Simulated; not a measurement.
Geometry relaxation, with input and output: Ga$_{8}$CuAs$_{8}$ (part 2 of 2)

The same run, continued: Ga$_{8}$CuAs$_{8}$ (defect cell, 17 atoms in the cell); DFT PBEsol, scalar-relativistic, plane waves, PAW, PAW set soft_1, no spin polarisation; cutoff 420 eV, 2×2×2 k-mesh, Fermi–Dirac smearing of 0.05 eV. The structure derives from an entry of the Crystallography Open Database. It belongs to a series of runs on one base structure; here: start relaxed.

Geometry of the input (Å; fractional positions):
```
0.0000  5.6537  5.6537
5.6537  0.0000  5.6537
5.6537  5.6537  0.0000
Ga 0.0000  0.0000  0.0000
As 0.1250  0.1250  0.1250
Ga 0.0000  0.0000  0.5000
As 0.1250  0.1250  0.6250
Ga 0.0000  0.5000  -0.0000
As 0.1250  0.6250  0.1250
Ga 0.0000  0.5000  0.5000
As 0.1250  0.6250  0.6250
Ga 0.5000  0.0000  -0.0000
As 0.6250  0.1250  0.1250
Ga 0.5000  0.0000  0.5000
As 0.6250  0.1250  0.6250
Ga 0.5000  0.5000  -0.0000
As 0.6250  0.6250  0.1250
Ga 0.5000  0.5000  0.5000
As 0.6250  0.6250  0.6250
Cu 0.7522  0.2521  0.7526
```

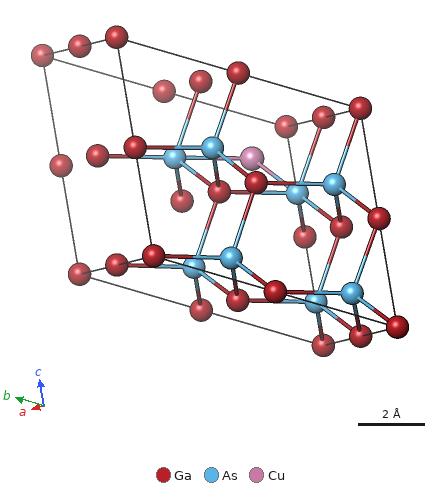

*The geometry at step 2 of the log (ball-and-stick view of the cell of the calculation, seen at an oblique angle).*

**Output, continued**
```
  k-point 1: bands = ["-103.5792", "-61.1347", "-61.1342", "-61.1223", "-26.6651", "-26.6649", "-26.6642", "-26.6564", "-26.6482", "-26.6480", "-26.6477", "-26.6475", "-26.6474", "-26.6469", "-26.6403", "-26.6402", "-26.6297", "-26.6295", "-26.6293", "-26.6291", "-26.6289", "-26.6287", "-26.6222", "-26.6222", "-26.5985", "-26.5984", "-26.5963", "-26.5959", "-26.5959", "-26.5959", "-26.5956", "-26.5955", "-26.5954", "-26.5934", "-26.5930", "-26.5928", "-26.5878", "-26.5878", "-26.5857", "-26.5855", "-26.5853", "-26.5853", "-26.5852", "-26.5851", "-6.4071", "-6.4056", "-6.4047", "-6.4045", "-6.4035", "-6.4015", "-6.3558", "-6.3532", "-6.2978", "-6.2977", "-6.2967", "-6.2959", "-6.2824", "-6.2811", "-6.2795", "-6.2788", "-6.2776", "-6.2766", "-6.2754", "-6.2739", "-6.2695", "-6.2694", "-6.2680", "-6.2673", "-6.2562", "-6.2525", "-6.2441", "-6.2417", "-6.2404", "-6.2396", "-6.2339", "-6.2328", "-6.2326", "-6.2318", "-6.2206", "-6.2204", "-6.2201", "-6.2196", "-6.2169", "-6.2153", "-3.8314", "-3.6335", "-2.4362", "-2.4336", "-2.4178", "-2.2546", "-2.1982", "-2.1975", "1.6816", "2.0181", "2.0217", "2.0856", "2.0878", "2.1339", "3.9406", "3.9738", "4.5047", "4.7393", "4.7531", "5.0407", "5.0655", "5.0740", "5.2646", "5.2849", "5.9226", "5.9503", "6.2162", "6.2385", "6.2624", "6.4126", "6.4241", "6.8578", "6.8643", "7.7990", "7.8037", "8.0367", "8.0438", "9.2899", "9.7237", "10.0174", "10.4878", "10.4930", "10.5138", "10.5591", "10.5669", "12.6853", "12.6911", "12.8788", "12.9776", "12.9802", "13.0541", "13.0635", "13.0677", "13.0900", "13.0994", "13.5631", "14.2507", "14.3434", "14.5329", "14.5333", "14.5558", "14.6273"]
  k-point 2: bands = ["-103.5792", "-61.1347", "-61.1342", "-61.1223", "-26.6653", "-26.6646", "-26.6644", "-26.6564", "-26.6484", "-26.6478", "-26.6476", "-26.6475", "-26.6473", "-26.6471", "-26.6403", "-26.6402", "-26.6297", "-26.6294", "-26.6294", "-26.6292", "-26.6288", "-26.6288", "-26.6222", "-26.6222", "-26.5985", "-26.5984", "-26.5962", "-26.5960", "-26.5959", "-26.5958", "-26.5957", "-26.5955", "-26.5953", "-26.5934", "-26.5931", "-26.5927", "-26.5878", "-26.5878", "-26.5856", "-26.5855", "-26.5854", "-26.5854", "-26.5851", "-26.5850", "-6.4072", "-6.4056", "-6.4047", "-6.4045", "-6.4035", "-6.4016", "-6.3557", "-6.3533", "-6.2977", "-6.2976", "-6.2968", "-6.2960", "-6.2824", "-6.2810", "-6.2797", "-6.2787", "-6.2777", "-6.2766", "-6.2752", "-6.2740", "-6.2696", "-6.2694", "-6.2681", "-6.2672", "-6.2562", "-6.2526", "-6.2440", "-6.2419", "-6.2402", "-6.2397", "-6.2338", "-6.2329", "-6.2326", "-6.2319", "-6.2207", "-6.2203", "-6.2201", "-6.2197", "-6.2168", "-6.2154", "-3.8317", "-3.6332", "-2.4354", "-2.4342", "-2.4180", "-2.2546", "-2.1982", "-2.1975", "1.6808", "2.0181", "2.0220", "2.0854", "2.0877", "2.1339", "3.9418", "3.9745", "4.5051", "4.7390", "4.7531", "5.0408", "5.0658", "5.0744", "5.2634", "5.2842", "5.9222", "5.9504", "6.2156", "6.2382", "6.2626", "6.4127", "6.4242", "6.8574", "6.8640", "7.7987", "7.8034", "8.0376", "8.0448", "9.2899", "9.7238", "10.0172", "10.4874", "10.4929", "10.5142", "10.5592", "10.5671", "12.6844", "12.6903", "12.8789", "12.9778", "12.9804", "13.0539", "13.0636", "13.0676", "13.0900", "13.0997", "13.5631", "14.2505", "14.3433", "14.5330", "14.5335", "14.5554", "14.6271"]
  k-point 7: bands = ["-103.5792", "-61.1347", "-61.1342", "-61.1223", "-26.6656", "-26.6644", "-26.6642", "-26.6564", "-26.6485", "-26.6483", "-26.6479", "-26.6471", "-26.6470", "-26.6467", "-26.6403", "-26.6403", "-26.6298", "-26.6295", "-26.6293", "-26.6292", "-26.6289", "-26.6287", "-26.6222", "-26.6222", "-26.5984", "-26.5984", "-26.5963", "-26.5963", "-26.5962", "-26.5956", "-26.5956", "-26.5954", "-26.5951", "-26.5938", "-26.5928", "-26.5927", "-26.5878", "-26.5878", "-26.5857", "-26.5856", "-26.5856", "-26.5852", "-26.5851", "-26.5848", "-6.4074", "-6.4072", "-6.4040", "-6.4033", "-6.4032", "-6.4019", "-6.3555", "-6.3530", "-6.2988", "-6.2988", "-6.2953", "-6.2953", "-6.2817", "-6.2807", "-6.2806", "-6.2779", "-6.2778", "-6.2772", "-6.2765", "-6.2724", "-6.2711", "-6.2711", "-6.2664", "-6.2663", "-6.2560", "-6.2514", "-6.2442", "-6.2440", "-6.2390", "-6.2389", "-6.2348", "-6.2348", "-6.2309", "-6.2309", "-6.2213", "-6.2213", "-6.2189", "-6.2189", "-6.2188", "-6.2143", "-3.8377", "-3.6270", "-2.4343", "-2.4335", "-2.4185", "-2.2549", "-2.1976", "-2.1976", "1.6629", "2.0230", "2.0233", "2.0842", "2.0844", "2.1340", "3.9661", "3.9929", "4.5140", "4.7431", "4.7437", "5.0430", "5.0793", "5.0797", "5.2506", "5.2514", "5.9348", "5.9360", "6.2073", "6.2469", "6.2476", "6.4092", "6.4268", "6.8541", "6.8544", "7.7963", "7.7965", "8.0605", "8.0609", "9.2888", "9.7254", "10.0107", "10.4793", "10.5065", "10.5074", "10.5670", "10.5673", "12.6686", "12.6689", "12.8790", "12.9829", "12.9831", "13.0606", "13.0609", "13.0667", "13.0951", "13.0955", "13.5630", "14.2497", "14.3414", "14.5358", "14.5358", "14.5490", "14.6256"]
--- Relaxed structure (2 steps of the walk, 2 accepted, 0 SCFs on fresh bases) ---
  F+E_penalty+E_count = -75040.60048454 eV   max|allowed force component| = 6.624e-2 eV/Å
  atoms:
    - { symbol: Ga, position: [0.0019529714216786136, -0.0021393328852025357, 0.001957769147258185] }
    - { symbol: As, position: [0.12406808370410184, 0.12751096298116232, 0.12405720026149095] }
    - { symbol: Ga, position: [0.0020896029857057166, -0.0020061694504322955, 0.4979764861931114] }
    - { symbol: As, position: [0.12784490640237486, 0.12391957757020564, 0.6238973856437882] }
    - { symbol: Ga, position: [-0.00015261648095585278, 0.4998520224039198, -0.00017691966450877894] }
    - { symbol: As, position: [0.12395025737626741, 0.6239526490563753, 0.12393760949406873] }
    - { symbol: Ga, position: [0.0019587597505610066, 0.5019578181900057, 0.49784903082185783] }
    - { symbol: As, position: [0.1240744019846789, 0.6240764782550174, 0.627480991822383] }
    - { symbol: Ga, position: [0.4979853985359345, -0.0020118235887281455, 0.002090464514755558] }
    - { symbol: As, position: [0.6238836763218741, 0.12388727818519507, 0.1279194845467171] }
    - { symbol: Ga, position: [0.5004209137645198, 0.0004076551135714368, 0.5004903630759094] }
    - { symbol: As, position: [0.6246813573426611, 0.12468419905059397, 0.6246666208616551] }
    - { symbol: Ga, position: [0.4978588244784665, 0.5019529779474801, 0.0019587163020754472] }
    - { symbol: As, position: [0.6275061601436873, 0.6240711762427353, 0.12405824024746626] }
    - { symbol: Ga, position: [0.49799213008191195, 0.5020894536155309, 0.49797758220500443] }
    - { symbol: As, position: [0.6239222128543399, 0.6278306277158258, 0.6239036135341529] }
    - { symbol: Cu, position: [0.7521554593321915, 0.2520877495967442, 0.752507860992814] }
```

**Trajectory as extended XYZ (Å, eV, eV/Å), 2 frames, from step=1 to step=2**
```
17
Lattice="0.0000 5.6537 5.6537 5.6537 0.0000 5.6537 5.6537 5.6537 0.0000" Properties=species:S:1:pos:R:3:forces:R:3 step=1 energy=-75040.55977
Ga    0.0000    0.0000    0.0000    0.0012   0.3069   0.0019
As    1.4134    1.4134    1.4134    0.0824  -0.0872   0.0825
Ga    2.8268    2.8268    0.0000   -0.2705  -0.0070  -0.0071
As    4.2403    4.2403    1.4134   -0.2608   0.2213   0.2232
Ga    2.8268    0.0000    2.8268   -0.0013  -0.0014  -0.0012
As    4.2403    1.4134    4.2403   -0.0881  -0.0882  -0.0879
Ga    5.6537    2.8268    2.8268    0.0017   0.0016   0.3050
As    7.0671    4.2403    4.2403    0.0823   0.0823  -0.0869
Ga    0.0000    2.8268    2.8268   -0.0074  -0.0073  -0.2718
As    1.4134    4.2403    4.2403    0.2272   0.2269  -0.2651
Ga    2.8268    5.6537    2.8268    0.0085   0.0086   0.0078
As    4.2403    7.0671    4.2403   -0.1378  -0.1380  -0.1365
Ga    2.8268    2.8268    5.6537    0.3066   0.0012   0.0019
As    4.2403    4.2403    7.0671   -0.0872   0.0823   0.0825
Ga    5.6537    5.6537    5.6537   -0.0069  -0.2703  -0.0070
As    7.0671    7.0671    7.0671    0.2206  -0.2600   0.2222
Cu    5.6801    8.5074    5.6781   -0.0704  -0.0717  -0.0634
17
Lattice="0.0000 5.6537 5.6537 5.6537 0.0000 5.6537 5.6537 5.6537 0.0000" Properties=species:S:1:pos:R:3:forces:R:3 step=2 energy=-75040.60049
Ga   -0.0010    0.0221   -0.0011   -0.0022   0.0379  -0.0023
As    1.4223    1.4028    1.4224   -0.0213   0.0121  -0.0210
Ga    2.8041    2.8272    0.0005   -0.0286   0.0020   0.0022
As    4.2279    4.2501    1.4234   -0.0641   0.0448   0.0457
Ga    2.8250   -0.0019    2.8252   -0.0007  -0.0007  -0.0007
As    4.2283    1.4015    4.2284    0.0186   0.0185   0.0190
Ga    5.6526    2.8258    2.8490   -0.0024  -0.0023   0.0374
As    7.0759    4.2491    4.2298   -0.0210  -0.0211   0.0122
Ga    0.0004    2.8273    2.8041    0.0022   0.0022  -0.0289
As    1.4236    4.2505    4.2277    0.0477   0.0475  -0.0662
Ga    2.8319    5.6589    2.8315    0.0173   0.0175   0.0160
As    4.2366    7.0634    4.2367   -0.0028  -0.0030  -0.0022
Ga    2.8490    2.8258    5.6526    0.0378  -0.0022  -0.0024
As    4.2297    4.2491    7.0760    0.0121  -0.0214  -0.0210
Ga    5.6541    5.6309    5.6542    0.0020  -0.0285   0.0022
As    7.0769    7.0548    7.0770    0.0444  -0.0636   0.0452
Cu    5.6797    8.5069    5.6777   -0.0390  -0.0397  -0.0351
```

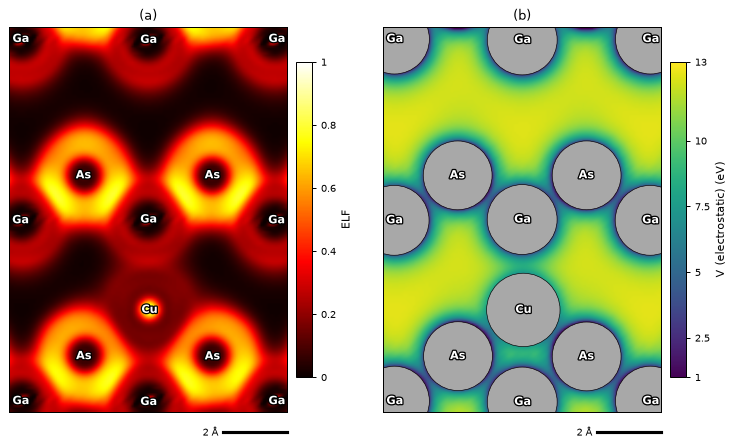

*(a) ELF; (b) electrostatic potential (local pseudopotential plus Hartree) felt by an electron on the (101̄) plane of the calculation cell. Grey discs, where drawn, cover atomic cores.*

Cu–As (2.45 Å): the ELF is about 0.35 at the midpoint. Cu–As (2.50 Å): the ELF is about 0.35 at the midpoint. The strong features right at Cu lie inside the PAW spheres (semicore, d or f shells) and say nothing about bonding. Outside the cores the potential energy rises away from the atoms and is highest about 2.4 Å from the nearest atoms; outside the discs it spans about 11 eV, and its zero is arbitrary. Core electrons are frozen (PAW), so the fields are smoothed inside the atomic spheres.

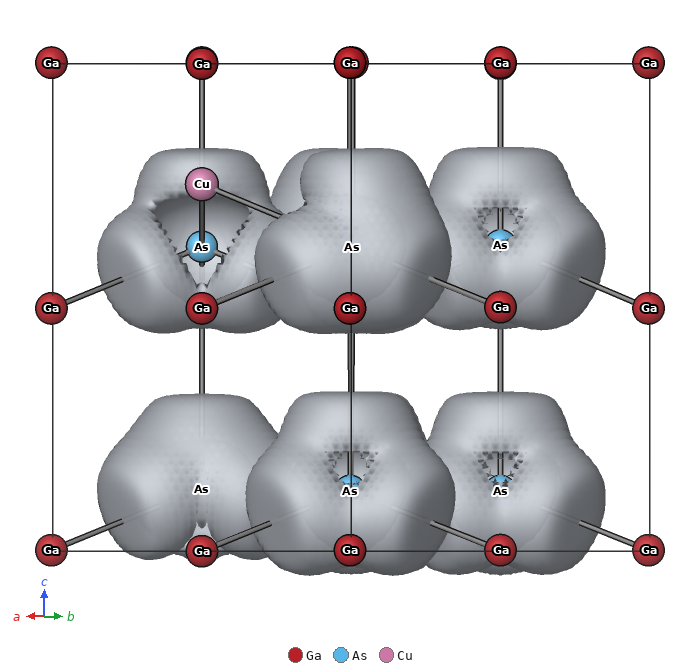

*Isosurface of the ELF at 0.6 (grey), seen along [110]. Only the valence region is drawn (cores and ρ < 0.01 e/Å³ removed). Sticks mark near contacts. The outline is the calculation cell.*

Cu–As (2.45 Å): the ELF is about 0.35 at the midpoint.

Timing: the PBEsol relaxation behind this (17 atoms in its input) needed 40 s of wall time on 2 threads of Arm Neoverse V1, with a peak memory of 1.1 GiB. Command: `dft run input.yaml --threads 2 --pin off --max-ram 5120MiB --backend cpu --events-out ev --progress --plain --runs-dir out`. The host was shared with other jobs. The program was a development build.
